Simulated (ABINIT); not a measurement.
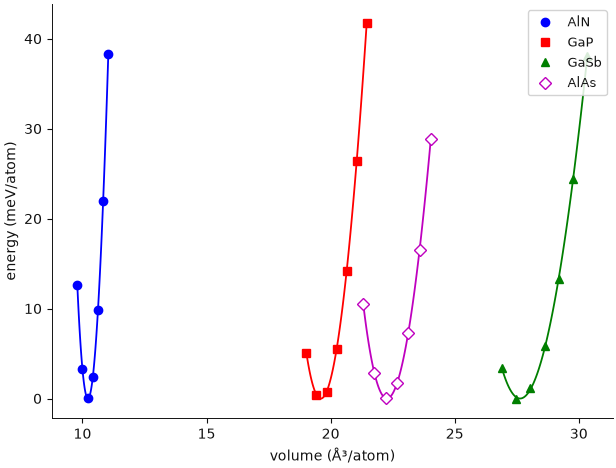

The figure shows the energy against volume, with one curve for each compound, for AlAs, AlN, GaP and GaSb (all in space group F-43m (No. 216)).

How it was computed, with ABINIT 10.8.3: plane-wave DFT, no spin polarisation; energies at scaled volumes of the given cell, shape and fractions fixed, counted from the fit's minimum, third-order Birch-Murnaghan fit. Level: LDA.

occupations Fermi–Dirac; smearing width 0.05 eV; potentials JTH PAW LDA v2.0.

Settings that differ: AlN: wave cutoff 680 eV, k mesh 10×10×10; GaP: wave cutoff 408 eV, k mesh 8×8×8; GaSb: wave cutoff 327 eV, k mesh 8×8×8; AlAs: wave cutoff 408 eV, k mesh 8×8×8.

### Order the curves by fitted equilibrium volume, smallest first.

AlN 10.222, GaP 19.603, AlAs 22.270, GaSb 27.634 Å³/atom.

### Order the curves by fitted bulk modulus, smallest first.

GaSb 53.3, AlAs 75.8, GaP 89.9, AlN 210.3 GPa.

Keep in mind: pressures at fixed basis lie under the slope of the energies; the cutoff is too low for a sound stress, which is left out (AlN, GaP, GaSb).

The computed values:

AlN:
| volume (Å³/atom) | energy (meV/atom) |
| --- | --- |
| 9.79 | 12.67 |
| 10.00 | 3.24 |
| 10.21 | 0.05 |
| 10.42 | 2.34 |
| 10.63 | 9.86 |
| 10.83 | 21.98 |
| 11.04 | 38.29 |

GaP:
| volume (Å³/atom) | energy (meV/atom) |
| --- | --- |
| 19.03 | 5.04 |
| 19.43 | 0.40 |
| 19.84 | 0.77 |
| 20.24 | 5.51 |
| 20.65 | 14.13 |
| 21.05 | 26.37 |
| 21.45 | 41.75 |

GaSb:
| volume (Å³/atom) | energy (meV/atom) |
| --- | --- |
| 26.91 | 3.41 |
| 27.48 | −0.11 |
| 28.05 | 1.14 |
| 28.62 | 5.83 |
| 29.20 | 13.26 |
| 29.77 | 24.36 |
| 30.34 | 38.09 |

AlAs:
| volume (Å³/atom) | energy (meV/atom) |
| --- | --- |
| 21.31 | 10.50 |
| 21.77 | 2.79 |
| 22.22 | 0.03 |
| 22.67 | 1.68 |
| 23.13 | 7.32 |
| 23.58 | 16.48 |
| 24.04 | 28.81 |

Cost: 4 timed runs behind this (LDA equation of state; inputs of 2 atoms) needed 52 to 80 s of wall time each, on one thread of Arm Neoverse V1. Launch command: `abinit run.abi > log 2>&1`. The hosts were shared with other jobs, which can slow a run.
